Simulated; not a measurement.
The coordinates of a crystal:

```cif
data_structure
_symmetry_space_group_name_H-M 'I 4 m m'
_symmetry_Int_Tables_number 107
_cell_length_a 3.9047
_cell_length_b 3.9047
_cell_length_c 5.3514
_cell_angle_alpha 90.000
_cell_angle_beta 90.000
_cell_angle_gamma 90.000
_cell_volume 81.59
loop_
_atom_site_label
_atom_site_type_symbol
_atom_site_symmetry_multiplicity
_atom_site_Wyckoff_symbol
_atom_site_fract_x
_atom_site_fract_y
_atom_site_fract_z
_atom_site_occupancy
Ca1 Ca 2 a 0.00000 0.00000 0.01055 1
S1 S 2 a 0.00000 0.00000 0.48945 1
```

### Characterise the structure given above.

The stoichiometry is CaS. The structure has I4mm (No. 107) symmetry and a body-centred tetragonal lattice. Counting shared atoms by their share gives 2 Ca, 2 S, or 4 atoms. The polyhedra are CaS6 octahedra; they share corners and edges. Each Ca atom is coordinated by six S in a distorted octahedral arrangement at 2.56 to 2.79 Å. Each S atom is coordinated by six Ca in a distorted octahedral arrangement at 2.56 to 2.79 Å. The bonds build a three-dimensional framework.

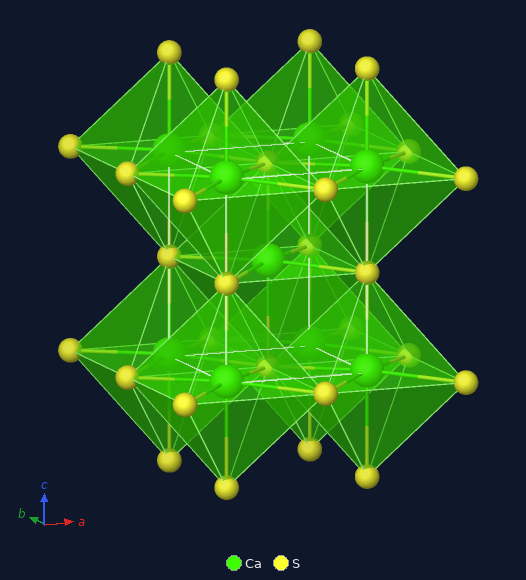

A polyhedral rendering, viewed slightly off an axis. The edges of the conventional unit cell are marked. Some neighbours outside the box are added. Colours: calcium green, sulfur yellow.

Provenance: a structure as deposited in the Crystallography Open Database. The cell was then strained or its atoms displaced on purpose. An electronic-structure calculation with the program was run on it.

At this level of theory the cell isn't at rest (compressed, at 7 GPa and force components up to 0.8 eV/Å), so its distances can differ from those at equilibrium, the more so the softer the solid.

Run time: the PBEsol single point behind this (2 atoms in its input) needed 2.2 s on one thread (processor not recorded). Command: `dft run input.yaml --threads 1 --pin off --max-ram 1331MiB --backend cpu --events-out ev --progress --plain --runs-dir out`. The program was a development build.
